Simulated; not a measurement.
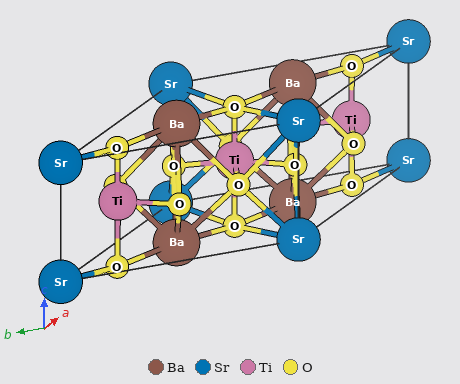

The figure gives a ball-and-stick picture of the atoms, viewed from a general direction. The outline marks the simulation cell.

The input file of the run:
```yaml
crystal:
  lattice:
    - [2.822207, -8.454763, 0.0]
    - [2.822207, 8.454763, 0.0]
    - [0.0, 0.0, 4.098036]
  atoms:
    - { symbol: Ba, position: [0.666987, 0.333013, 0.994982] }
    - { symbol: Ba, position: [0.333013, 0.666987, 0.994982] }
    - { symbol: Sr, position: [0.0, 0.0, 0.004825] }
    - { symbol: Ti, position: [0.164669, 0.835331, 0.513741] }
    - { symbol: Ti, position: [0.835331, 0.164669, 0.513741] }
    - { symbol: Ti, position: [0.5, 0.5, 0.51426] }
    - { symbol: O, position: [0.1626, 0.8374, 0.964477] }
    - { symbol: O, position: [0.8374, 0.1626, 0.964477] }
    - { symbol: O, position: [0.5, 0.5, 0.964395] }
    - { symbol: O, position: [0.32877, 0.165287, 0.472961] }
    - { symbol: O, position: [0.0, 0.5, 0.478137] }
    - { symbol: O, position: [0.67123, 0.834713, 0.472961] }
    - { symbol: O, position: [0.834713, 0.67123, 0.472961] }
    - { symbol: O, position: [0.5, 0.0, 0.478137] }
    - { symbol: O, position: [0.165287, 0.32877, 0.472961] }
basis:
  ecutwfc: 500
kpoints:
  mp_grid: { grid: [6, 6, 8] }
hamiltonian:
  xc: r2scan
scf:
  occupations: { method: gaussian, width: 0.02 }
output:
  forces: true
  stress: true
  eigenvalues: true
  populations: true
```
Run as:
```sh
dft run input.yaml --threads 4 --pin off --max-ram 10240MiB --backend cpu --events-out ev --progress --plain --runs-dir out
```

The calculation used DFT r2SCAN, scalar-relativistic, plane waves, PAW, with a cutoff energy of 500 eV, a 6×6×8 sampling of the Brillouin zone, Gaussian smearing of 0.02 eV, no spin polarisation.

**Classify it as metallic or gapped, with the value.**

A semiconductor at this level, with a gap of 2.17 eV on the k-mesh (the true edges may lie between mesh points, so the gap can be somewhat smaller).

**Give the pressure and its sign.**

The computed pressure is -5.1 GPa (stretched: it would shrink).

It goes back to a structure listed in the Materials Project. Earlier steps of the study may have refined or changed the cell and positions. The program was used for an electronic-structure calculation on it.

At this level of theory the cell isn't at rest (stretched, at -5 GPa), so its distances can differ from those at equilibrium, the more so the softer the solid.

Timing: the r2SCAN single point behind this (15 atoms in its input) took 2.1 min of wall time on 4 threads of Intel Xeon at 2.5 GHz (Skylake/Cascade Lake), with a peak memory of 1.7 GiB. The host was shared, so the time is rough. The program was a development build.
